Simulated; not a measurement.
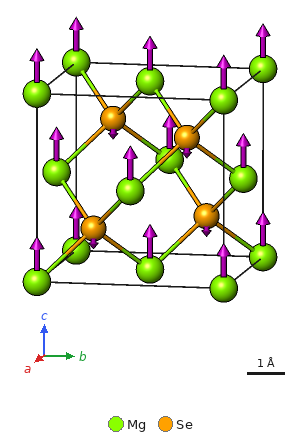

The lowest optical mode of solid MgSe relaxed at 50 GPa, space group F-43m (No. 216), at the zone centre. The purple arrows are the displacements of the atoms (eigenvector over the root of the mass), of arbitrary overall length and sign. Style: ball-and-stick. Shown: the conventional cell (4 times the calculation's cell), slightly off an axis. Lengths and directions refer to the drawn axes.

All numbers below come from an electronic-structure code, DFT PBE, scalar-relativistic, plane waves, PAW. Set-up: plane-wave cutoff 420 eV; k-point mesh 8 × 8 × 8; occupations fixed; target pressure 50 GPa; no spin polarisation.

Frequencies are those without the non-analytic (LO–TO) term.

Is this crystal at a minimum with respect to the drawn distortion?

Answer. Yes: this softest mode has a real frequency, and so have all others here. That speaks for this wave vector alone: the rest of the zone isn't judged here. This is the T₂ mode (triply degenerate; one member of the set is drawn) at 478 cm⁻¹, the only optical level, infrared- and Raman-active by symmetry. The Mg sublattice moves against the Se sublattice, along c; the kinetic energy is shared as Mg 76 %, Se 24 %. Its infrared intensity is 9.6 (D/Å)²/amu for the set. The value is the transverse one; the longitudinal partner lies at 517 cm⁻¹.

The PBE phonon run behind this needed 1.7 min on one thread of Arm Neoverse N1, with a peak memory of 0.59 GiB. Launch command: `dft run input.yaml --threads 1 --pin off --max-ram 1228MiB --backend cpu --events-out ev --progress --plain --runs-dir out`. The host was shared with other jobs. The program was a development build.
